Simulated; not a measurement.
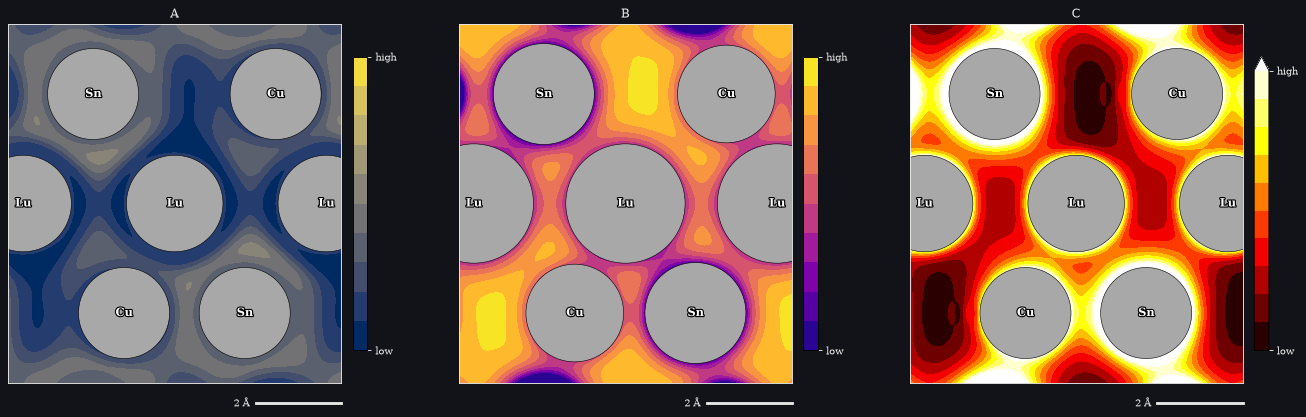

LuCuSn: 3 fields on the (110) plane of the conventional cell, with unlabelled colour scales. Grey discs cover the atomic cores.

Space group P6₃mc; a structure from a database of computed crystals, not necessarily the ambient phase; computed without spin polarisation.

Level of theory: DFT PBE, plane waves, PAW.

### Match the panels to the quantities (electron localisation function, electrostatic potential energy of an electron and valence pseudo-density).

Panel A: electron localisation function. Panel B: electrostatic potential energy of an electron (low next to the atoms, rising into the space between them). Panel C: valence pseudo-density. From the grid: Lu–Cu (2.83 Å): the density is about 0.21 e/Å³ at the midpoint; the ELF is about 0.20 at the midpoint; no localised pair shows between them. Lu–Sn (3.05 Å): ρ at the midpoint is about 0.2 e/Å³; the ELF is about 0.30 at the midpoint: no localised pair shows between them.

Time and hardware: the run behind this (6 atoms in its input) took 26 s on one thread (processor not recorded). The program was a development build.
